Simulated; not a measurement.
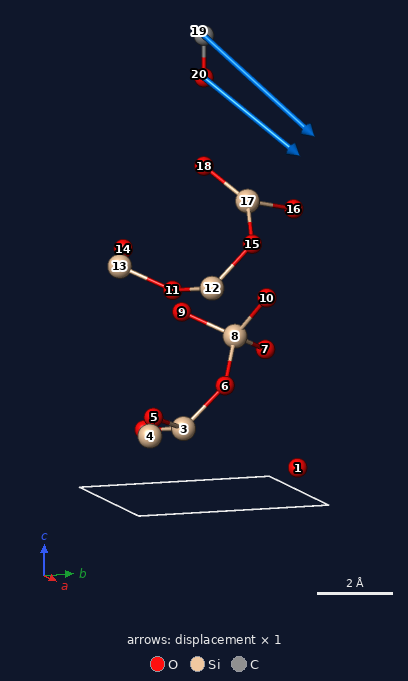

This is a constrained relaxation of a slab of composition Si6CO13 (cut from the P3_221 phase). The starting structure is drawn; blue arrows show the displacements, at their true length.

Style: ball-and-stick. Shown: the cell of the calculation, outlined in the plane, without the vacuum (origin shifted), slightly off an axis.

Case: 1 CO a cell, inverted, over a top O site. The slab is the (1 0 0) face of SiO2 with CO on it. 9 atoms are held fixed.

Computed with DFT PBE+D3(BJ), scalar-relativistic, plane waves, PAW. (plane-wave cutoff 420 eV; k-point mesh 3 × 3 × 1; occupations gaussian; smearing width 0.05 eV; no spin polarisation; dipole correction; atoms relaxed in a fixed cell; force threshold 0.04 eV/Å; at most 100 steps)

**What happened in the run?**

Over 53 accepted moves (62 points after the start) the energy falls by 0.531 eV per cell of the calculation. Largest force component left free by the constraints: 2.3 eV/Å at the start, 0.022 eV/Å at the end. The line search rejected the trial steps at points 3, 8, 11, 17, 21, 30, 34, 41 of the run, counted from 0. 1 step only repeated the SCF at the same geometry. The forces were under the threshold at step 27 (counted from 0), but the run went on from there. The largest move is that of the C atom, 4.49 Å at 58° to the normal (−c side). Largest moves by element: C 4.49 Å, O 3.56 Å, Si 0.17 Å. The cell doesn't change. Near-neighbour distances that change, for instance: O–Si 3.545 → 2.164 Å, O–Si 1.522 → 1.530 Å, O–Si 1.641 → 1.634 Å. Bond angles that change, for instance: Si–O–Si 126.4° → 132.1°, O–Si–O 127.2° → 122.8°, Si–O–Si 131.5° → 134.6°.

Limits of the set-up: the periodic images lie only 4.9 Å apart, so the values are limited by the cell's size.

The PBE+D3(BJ) relaxation behind this (20 atoms in its input) took 18 min of wall time on 2 threads of Arm Neoverse V2, with a peak memory of 1 GiB. Launch command: `dft run input.yaml --threads 2 --pin off --max-ram 6144MiB --backend cpu --events-out ev --progress --plain --runs-dir out`. The host was shared, and the program was a development build.
